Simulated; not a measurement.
**Run report: ZnO, geometry relaxation (part 3 of 3)**

The same run, continued: ZnO (slab, 24 atoms in the cell); DFT PBE+D3(BJ), scalar-relativistic, plane waves, PAW, no spin polarisation; cutoff 420 eV, 3×3×1 k-mesh, Gaussian smearing of 0.05 eV. The structure derives from an entry of the Crystallography Open Database. The input holds or restrains some coordinates. It belongs to a series of runs on one base structure; here: clean slab, lower planes held.

Geometry of the input (Å; fractional positions):
```
6.5095  0.0000  0.0000
0.0000  5.2564  0.0000
0.0000  0.0000  22.5769
Zn 0.5000  0.9984  0.3543
Zn 0.0000  0.9984  0.3543
O  0.5000  0.6195  0.3543
O  0.0000  0.6195  0.3543
Zn 0.7500  0.4984  0.3960
Zn 0.2500  0.4984  0.3960
O  0.7500  0.1195  0.3960
O  0.2500  0.1195  0.3960
Zn 0.7500  0.9984  0.4792
Zn 0.2500  0.9984  0.4792
O  0.7500  0.6195  0.4792
O  0.2500  0.6195  0.4792
Zn 0.0000  0.4984  0.5208
Zn 0.5000  0.4984  0.5208
O  0.0000  0.1195  0.5208
O  0.5000  0.1195  0.5208
Zn 0.0000  0.9984  0.6040
Zn 0.5000  0.9984  0.6040
O  0.0000  0.6195  0.6040
O  0.5000  0.6195  0.6040
Zn 0.2500  0.4984  0.6457
Zn 0.7500  0.4984  0.6457
O  0.2500  0.1195  0.6457
O  0.7500  0.1195  0.6457
```

Trajectory as extended XYZ (Å, eV, eV/Å), 5 frames, from step=1 to step=5:
```
24
Lattice="6.5095 0.0000 0.0000 0.0000 5.2564 0.0000 0.0000 0.0000 22.5769" Properties=species:S:1:pos:R:3:forces:R:3 step=1 energy=-46641.11853
Zn    3.2547    5.2479    8.0000    0.0000  -1.3514   1.1372
Zn    0.0000    5.2479    8.0000    0.0000  -1.3514   1.1372
O     3.2547    3.2564    8.0000    0.0000   0.7169   0.1193
O     0.0000    3.2564    8.0000    0.0000   0.7169   0.1193
Zn    4.8821    2.6197    8.9396    0.0000   0.6799  -0.7701
Zn    1.6274    2.6197    8.9396    0.0000   0.6799  -0.7701
O     4.8821    0.6282    8.9396    0.0000   0.0637  -0.9443
O     1.6274    0.6282    8.9396    0.0000   0.0637  -0.9443
Zn    4.8821    5.2479   10.8187    0.0000  -0.1248   0.2911
Zn    1.6274    5.2479   10.8187    0.0000  -0.1248   0.2911
O     4.8821    3.2564   10.8187    0.0000   0.0157   0.4489
O     1.6274    3.2564   10.8187    0.0000   0.0157   0.4489
Zn    0.0000    2.6197   11.7583    0.0000  -0.1248  -0.2911
Zn    3.2547    2.6197   11.7583    0.0000  -0.1248  -0.2911
O     0.0000    0.6282   11.7583    0.0000   0.0157  -0.4489
O     3.2547    0.6282   11.7583    0.0000   0.0157  -0.4489
Zn    0.0000    5.2479   13.6374    0.0000   0.6799   0.7701
Zn    3.2547    5.2479   13.6374    0.0000   0.6799   0.7701
O     0.0000    3.2564   13.6374    0.0000   0.0637   0.9443
O     3.2547    3.2564   13.6374    0.0000   0.0637   0.9443
Zn    1.6274    2.6197   14.5769    0.0000  -1.3514  -1.1372
Zn    4.8821    2.6197   14.5769    0.0000  -1.3514  -1.1372
O     1.6274    0.6282   14.5769    0.0000   0.7169  -0.1193
O     4.8821    0.6282   14.5769    0.0000   0.7169  -0.1193
24
Lattice="6.5095 0.0000 0.0000 0.0000 5.2564 0.0000 0.0000 0.0000 22.5769" Properties=species:S:1:pos:R:3:forces:R:3 step=2 energy=-46641.54288
Zn    3.2547    5.2479    8.0000    0.0000  -1.3530   1.1326
Zn    0.0000    5.2479    8.0000    0.0000  -1.3530   1.1326
O     3.2547    3.2564    8.0000    0.0000   0.7181   0.1222
O     0.0000    3.2564    8.0000    0.0000   0.7181   0.1222
Zn    4.8821    2.6197    8.9396    0.0000   0.6798  -0.7873
Zn    1.6274    2.6197    8.9396    0.0000   0.6798  -0.7873
O     4.8821    0.6282    8.9396    0.0000   0.0629  -0.9436
O     1.6274    0.6282    8.9396    0.0000   0.0629  -0.9436
Zn    4.8821    5.2479   10.8187    0.0000  -0.1578   0.2651
Zn    1.6274    5.2479   10.8187    0.0000  -0.1578   0.2651
O     4.8821    3.2564   10.8187    0.0000   0.0338   0.3820
O     1.6274    3.2564   10.8187    0.0000   0.0338   0.3820
Zn    0.0000    2.6175   11.7446    0.0000  -0.0344  -0.2947
Zn    3.2547    2.6175   11.7446    0.0000  -0.0344  -0.2947
O     0.0000    0.6281   11.7503    0.0000   0.0305  -0.2848
O     3.2547    0.6281   11.7503    0.0000   0.0305  -0.2848
Zn    0.0000    5.2791   13.6565    0.0000   0.2701   0.5711
Zn    3.2547    5.2791   13.6565    0.0000   0.2701   0.5711
O     0.0000    3.2792   13.6235    0.0000  -0.0935   0.6794
O     3.2547    3.2792   13.6235    0.0000  -0.0935   0.6794
Zn    1.6274    2.5350   14.4429    0.0000  -0.8346  -0.6249
Zn    4.8821    2.5350   14.4429    0.0000  -0.8346  -0.6249
O     1.6274    0.6013   14.5950    0.0000   0.6777  -0.2173
O     4.8821    0.6013   14.5950    0.0000   0.6777  -0.2173
24
Lattice="6.5095 0.0000 0.0000 0.0000 5.2564 0.0000 0.0000 0.0000 22.5769" Properties=species:S:1:pos:R:3:forces:R:3 step=3 energy=-46641.77136
Zn    3.2547    5.2479    8.0000    0.0000  -1.3454   1.1328
Zn    0.0000    5.2479    8.0000    0.0000  -1.3454   1.1328
O     3.2547    3.2564    8.0000    0.0000   0.7154   0.1329
O     0.0000    3.2564    8.0000    0.0000   0.7154   0.1329
Zn    4.8821    2.6197    8.9396    0.0000   0.6663  -0.8277
Zn    1.6274    2.6197    8.9396    0.0000   0.6663  -0.8277
O     4.8821    0.6282    8.9396    0.0000   0.0638  -0.9640
O     1.6274    0.6282    8.9396    0.0000   0.0638  -0.9640
Zn    4.8821    5.2479   10.8187    0.0000  -0.1367   0.3001
Zn    1.6274    5.2479   10.8187    0.0000  -0.1367   0.3001
O     4.8821    3.2564   10.8187    0.0000   0.0689   0.2972
O     1.6274    3.2564   10.8187    0.0000   0.0689   0.2972
Zn    0.0000    2.6186   11.7174    0.0000  -0.0065  -0.0364
Zn    3.2547    2.6186   11.7174    0.0000  -0.0065  -0.0364
O     0.0000    0.6258   11.7430    0.0000   0.0323  -0.0601
O     3.2547    0.6258   11.7430    0.0000   0.0323  -0.0601
Zn    0.0000    5.2928   13.7035    0.0000  -0.2693   0.1352
Zn    3.2547    5.2928   13.7035    0.0000  -0.2693   0.1352
O     0.0000    3.2715   13.6462    0.0000   0.1986   0.0393
O     3.2547    3.2715   13.6462    0.0000   0.1986   0.0393
Zn    1.6274    2.4374   14.2894    0.0000   0.5671  -0.1845
Zn    4.8821    2.4374   14.2894    0.0000   0.5671  -0.1845
O     1.6274    0.6330   14.5690    0.0000  -0.5547   0.0355
O     4.8821    0.6330   14.5690    0.0000  -0.5547   0.0355
24
Lattice="6.5095 0.0000 0.0000 0.0000 5.2564 0.0000 0.0000 0.0000 22.5769" Properties=species:S:1:pos:R:3:forces:R:3 step=4 energy=-46641.80531
Zn    3.2547    5.2479    8.0000    0.0000  -1.3391   1.1347
Zn    0.0000    5.2479    8.0000    0.0000  -1.3391   1.1347
O     3.2547    3.2564    8.0000    0.0000   0.7125   0.1374
O     0.0000    3.2564    8.0000    0.0000   0.7125   0.1374
Zn    4.8821    2.6197    8.9396    0.0000   0.6623  -0.8565
Zn    1.6274    2.6197    8.9396    0.0000   0.6623  -0.8565
O     4.8821    0.6282    8.9396    0.0000   0.0656  -0.9844
O     1.6274    0.6282    8.9396    0.0000   0.0656  -0.9844
Zn    4.8821    5.2479   10.8187    0.0000  -0.1521   0.3240
Zn    1.6274    5.2479   10.8187    0.0000  -0.1521   0.3240
O     4.8821    3.2564   10.8187    0.0000   0.0627   0.2653
O     1.6274    3.2564   10.8187    0.0000   0.0627   0.2653
Zn    0.0000    2.5979   11.6914    0.0000   0.0195   0.0028
Zn    3.2547    2.5979   11.6914    0.0000   0.0195   0.0028
O     0.0000    0.6191   11.7386    0.0000  -0.0331   0.0922
O     3.2547    0.6191   11.7386    0.0000  -0.0331   0.0922
Zn    0.0000    5.2411   13.7401    0.0000   0.0190  -0.1055
Zn    3.2547    5.2411   13.7401    0.0000   0.0190  -0.1055
O     0.0000    3.2571   13.6345    0.0000  -0.0032  -0.0155
O     3.2547    3.2571   13.6345    0.0000  -0.0032  -0.0155
Zn    1.6274    2.4276   14.2453    0.0000  -0.0891  -0.0016
Zn    4.8821    2.4276   14.2453    0.0000  -0.0891  -0.0016
O     1.6274    0.5910   14.5684    0.0000   0.0751   0.0076
O     4.8821    0.5910   14.5684    0.0000   0.0751   0.0076
24
Lattice="6.5095 0.0000 0.0000 0.0000 5.2564 0.0000 0.0000 0.0000 22.5769" Properties=species:S:1:pos:R:3:forces:R:3 step=5 energy=-46641.80820
Zn    3.2547    5.2479    8.0000    0.0000  -1.3415   1.1323
Zn    0.0000    5.2479    8.0000    0.0000  -1.3415   1.1323
O     3.2547    3.2564    8.0000    0.0000   0.7130   0.1363
O     0.0000    3.2564    8.0000    0.0000   0.7130   0.1363
Zn    4.8821    2.6197    8.9396    0.0000   0.6658  -0.8553
Zn    1.6274    2.6197    8.9396    0.0000   0.6658  -0.8553
O     4.8821    0.6282    8.9396    0.0000   0.0653  -0.9748
O     1.6274    0.6282    8.9396    0.0000   0.0653  -0.9748
Zn    4.8821    5.2479   10.8187    0.0000  -0.1595   0.3115
Zn    1.6274    5.2479   10.8187    0.0000  -0.1595   0.3115
O     4.8821    3.2564   10.8187    0.0000   0.0507   0.2515
O     1.6274    3.2564   10.8187    0.0000   0.0507   0.2515
Zn    0.0000    2.5978   11.6914    0.0000   0.0094   0.0075
Zn    3.2547    2.5978   11.6914    0.0000   0.0094   0.0075
O     0.0000    0.6149   11.7420    0.0000   0.0038   0.0007
O     3.2547    0.6149   11.7420    0.0000   0.0038   0.0007
Zn    0.0000    5.2359   13.7216    0.0000  -0.0060   0.0186
Zn    3.2547    5.2359   13.7216    0.0000  -0.0060   0.0186
O     0.0000    3.2490   13.6311    0.0000   0.0085  -0.0213
O     3.2547    3.2490   13.6311    0.0000   0.0085  -0.0213
Zn    1.6274    2.4131   14.2386    0.0000  -0.0110   0.0109
Zn    4.8821    2.4131   14.2386    0.0000  -0.0110   0.0109
O     1.6274    0.5821   14.5626    0.0000   0.0016  -0.0178
O     4.8821    0.5821   14.5626    0.0000   0.0016  -0.0178
```

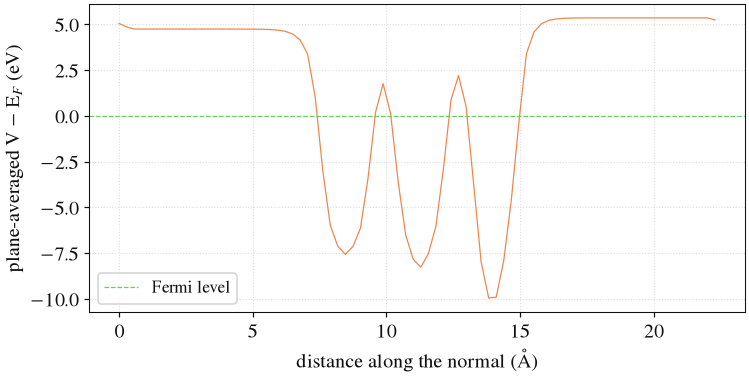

**Figure 1.** Plane average of the electrostatic potential energy of an electron across the cell, from the Fermi level. The vacuum level lies 5.35 eV above the Fermi level on the upper side and 4.73 eV on the lower.

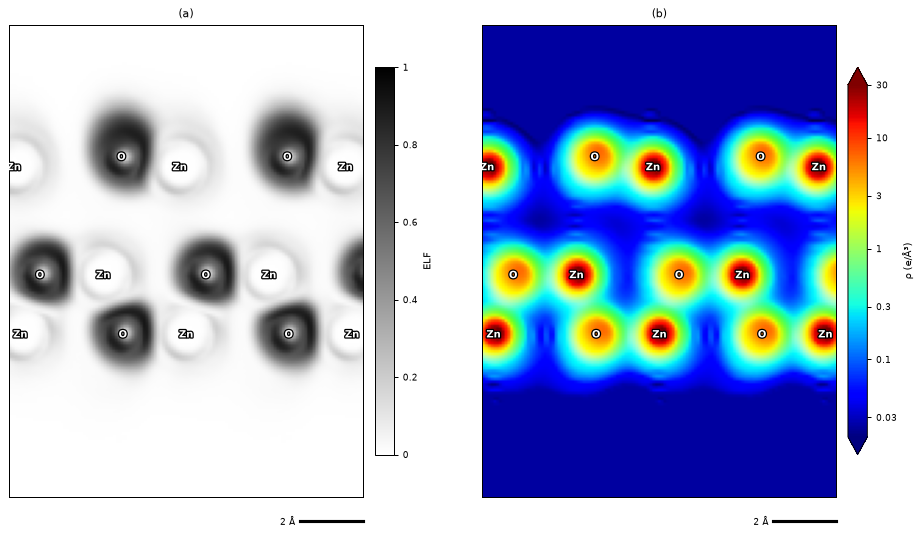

**Figure 2.** (a) ELF; (b) valence charge density (pseudo) on the (100) plane of the calculation cell, a cut from vacuum to vacuum. The section cuts through Zn and O sites. Zn–O (1.86 Å): ρ is about 0.8 e/Å³ halfway; the ELF is about 0.35 at the midpoint. Zn–O (1.98 Å): ρ is about 0.58 e/Å³ halfway; the ELF is about 0.25 at the midpoint. The density dies away to nearly zero in the vacuum. The plotted fields are those of the smooth pseudo-waves, so they aren't physical inside the PAW spheres.

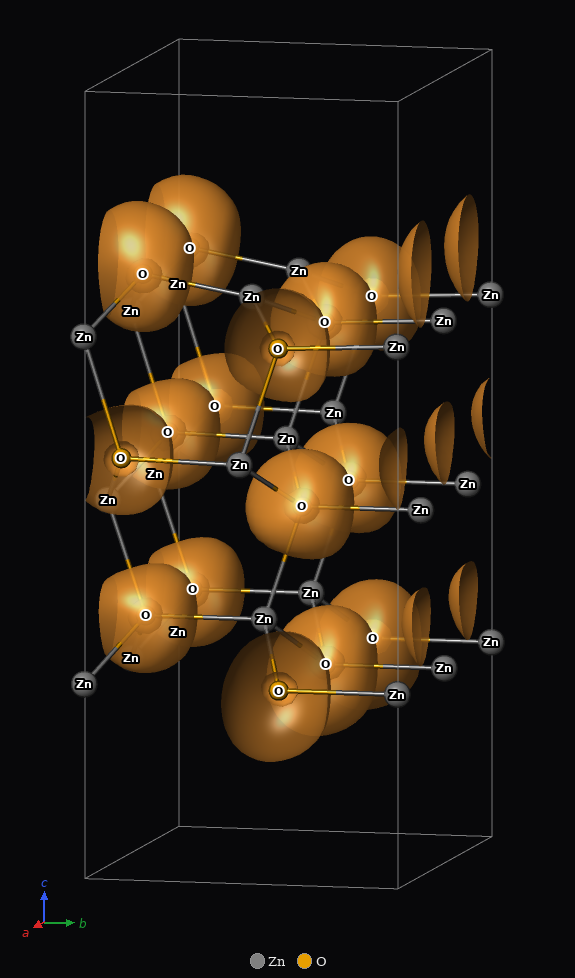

**Figure 3.** Isosurface of the ELF at 0.6 (orange), seen slightly off an axis. Only the valence region is drawn (cores and ρ < 0.01 e/Å³ removed). Sticks mark near contacts. Values along some short contacts: Zn–O (1.86 Å): the ELF is about 0.35 at the midpoint. Zn–O (1.93 Å): the ELF is about 0.25 at the midpoint.

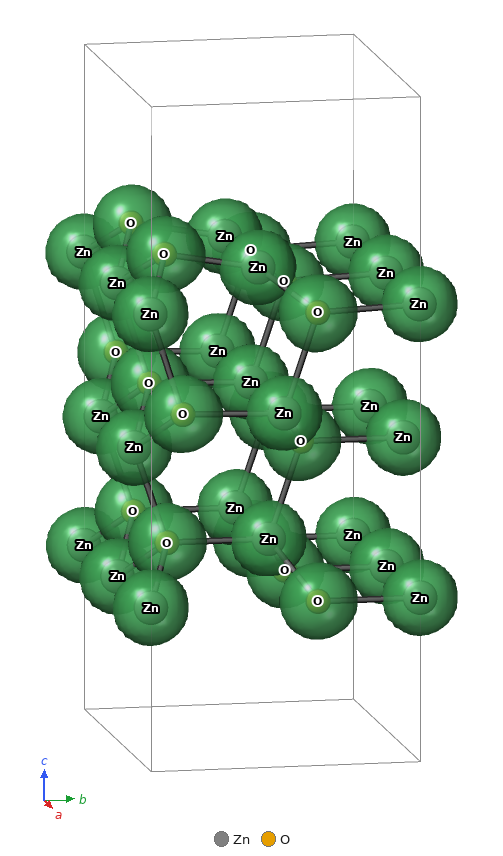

**Figure 4.** Isosurface of the valence charge density (pseudo) at 1 e/Å³ (green), seen slightly off an axis. Sticks mark near contacts. At this value the density breaks into separate islands; it holds about 70 % of the electrons treated as valence. It is pinched off along the Zn–O (1.86 Å), Zn–O (1.93 Å), Zn–O (1.97 Å) and Zn–O (2.05 Å) contacts. On the grid the lowest density along these lines, outside the cores, is 0.8 e/Å³ (Zn–O, 1.86 Å), 0.66 e/Å³ (Zn–O, 1.93 Å), 0.6 e/Å³ (Zn–O, 1.97 Å) and 0.51 e/Å³ (Zn–O, 2.05 Å).

Results in brief:

```json
{"quantity": "outcome", "value": "converged under the restraints of the input"}
{"quantity": "electrons treated", "value": "216"}
{"quantity": "free energy", "value": "−46641.8082 eV"}
{"quantity": "vacuum level above the Fermi level, top face", "value": "5.35 eV"}
{"quantity": "vacuum level above the Fermi level, bottom face", "value": "4.73 eV"}
{"quantity": "Fermi energy", "value": "−0.304 eV"}
{"quantity": "gap on the k-point mesh", "value": "0.71 eV"}
{"quantity": "final volume", "value": "772.51 Å³"}
{"quantity": "vacuum level above the Fermi level (upper face)", "value": "5.35 eV"}
{"quantity": "largest force (length of the vector) at the end, held atoms and coordinates included", "value": "1.755 eV/Å"}
{"quantity": "hardware", "value": "4 threads of Intel Xeon (Granite Rapids), 16 GiB of memory available, shared host"}
{"quantity": "wall time", "value": "40 s (CPU time 2.3 min)"}
{"quantity": "peak memory", "value": "2 GiB"}
```

The program warns: the exchange-correlation potential is rough where the density is thin.
